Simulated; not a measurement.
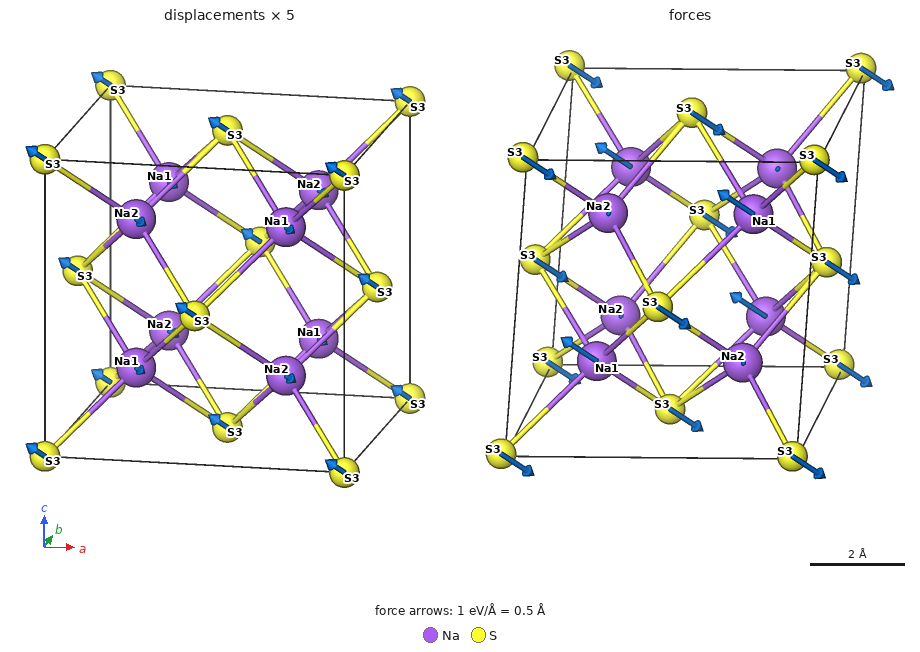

Left: crystalline Na$_{2}$S (set up in Fm-3m) in its unrelaxed database cell, with blue arrows for the displacements applied to it (without the part that the change of the cell carries along). Right: the displaced structure with the computed forces. Besides, the cell is strained by −13.4 % along [1 1 −1] and +4.6 % across it (volume −5.1 %). A ball-and-stick model of the conventional cell (4 times the calculation's cell), seen slightly off an axis. Lengths and directions refer to the drawn axes.

All numbers below come from DFT PBEsol, scalar-relativistic, plane waves, PAW. (plane-wave cutoff 420 eV; k-point mesh 8 × 8 × 8; occupations gaussian; smearing width 0.02 eV; no spin polarisation)

Q: How do the forces relate to the distortion?

A: Atoms are displaced by up to 0.12 Å (root mean square over those that move 0.09 Å) relative to the cell: Na2 0.07 Å along [1 1 −1], S3 0.12 Å along [−1 −1 1]. No relaxation follows. The energy rises by 167 meV per atom. The pressure goes from −0.3 to 4.3 GPa. The principal stresses (compression positive) are 15.3 GPa along [1 1 −1] and −1.2 GPa across it. The largest force is 2.3 eV/Å, on Na1, along [−1 −1 1]. The forces mostly point back along the displacements (cosine −0.81). Among the bonded contacts that change: Na–S 2.826 → 2.269 to 2.960 Å. The space group (tolerance 0.01 Å) goes from Fm-3m (No. 225) to R3m (No. 160).

Of two timed runs behind this (PBEsol single point; inputs of 3 atoms), the shorter took 1.2 s of wall time and the longer 3.5 s, on one thread (processor not recorded). The program was a development build.
